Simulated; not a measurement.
The input:

```
crystal:
  lattice:
    - [-1.9297997816, 1.9297997816, 4.7413732942]
    - [1.9297997816, -1.9297997816, 4.7413732942]
    - [1.9297997816, 1.9297997816, -4.7413732942]
  atoms:
    - { symbol: Li, position: [0.0, 0.0, 0.0] }
    - { symbol: Cu, position: [0.75, 0.25, 0.5] }
    - { symbol: Cu, position: [0.25, 0.75, 0.5] }
    - { symbol: P, position: [0.3870284793, 0.3870284793, 0.0] }
    - { symbol: P, position: [0.6129715207, 0.6129715207, 0.0] }
basis:
  ecutwfc: 500
kpoints:
  mp_grid: { grid: [14, 14, 14] }
  band_path:
    path:
      - [[0.0, 0.0, 0.0], [0.0, 0.0, 0.5], [0.25, 0.25, 0.25], [0.0, 0.5, 0.0], [0.0, 0.0, 0.0], [0.5, 0.5, -0.5], [0.29141486, 0.70858514, -0.29141486]]
      - [[-0.29141486, 0.29141486, 0.29141486], [0.0, 0.0, 0.0]]
      - [[0.0, 0.0, 0.5], [-0.08282972, 0.08282972, 0.5]]
      - [[0.5, 0.5, -0.08282972], [0.5, 0.5, -0.5]]
    npoints: 14
hamiltonian:
  xc: r2scan
scf:
  occupations: { method: gaussian, width: 0.1 }
  n_extra_bands: 12
output:
  forces: true
  stress: true
  eigenvalues: true
  populations: true
  dos: { projected: true, de: 0.02, nscf_kmesh: { grid: [21, 21, 21] } }
  bader: true
  write_density: true
  write_potential: true
  elf: true
  volumetric_format: npy
```

Run as:
```bash
dft run input.yaml --threads 1 --pin off --max-ram 2560MiB --backend cpu --events-out ev --progress --plain --runs-dir out
```

What will the band structure look like? The path is Γ–X–P–N–Γ–M–S|S0–Γ|X–R|G–M.

A metal: 2 bands cross the Fermi level along this path. Bands cross the Fermi level on P–N, N–Γ, Γ–M, M–S, S0–Γ and G–M, and not on Γ–X, X–P and X–R. At P the nearest levels lie 1.92 eV below and 0.96 eV above the Fermi level.

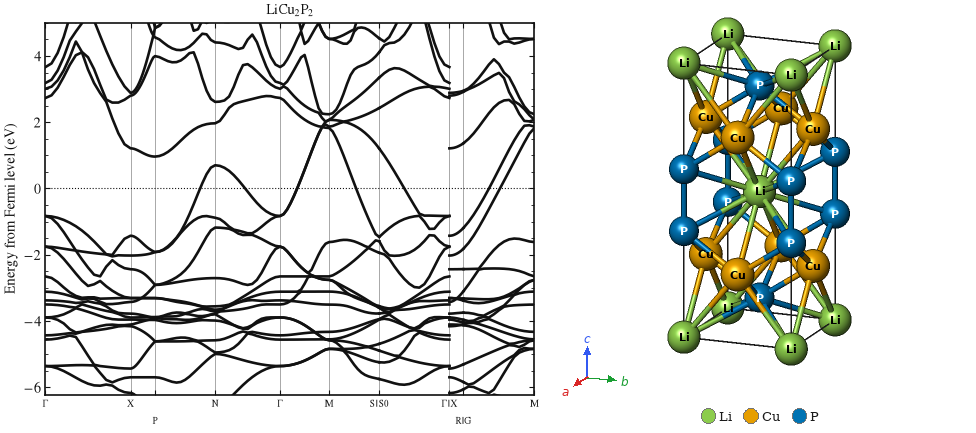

Band structure, beside the structure. Energies are counted from the Fermi level.

Run time: the r2SCAN single point behind this (5 atoms in its input) needed 6.3 min (wall time) on one thread of Arm Neoverse V1, with a peak memory of 1.7 GiB. The host was shared, and the program was a development build.
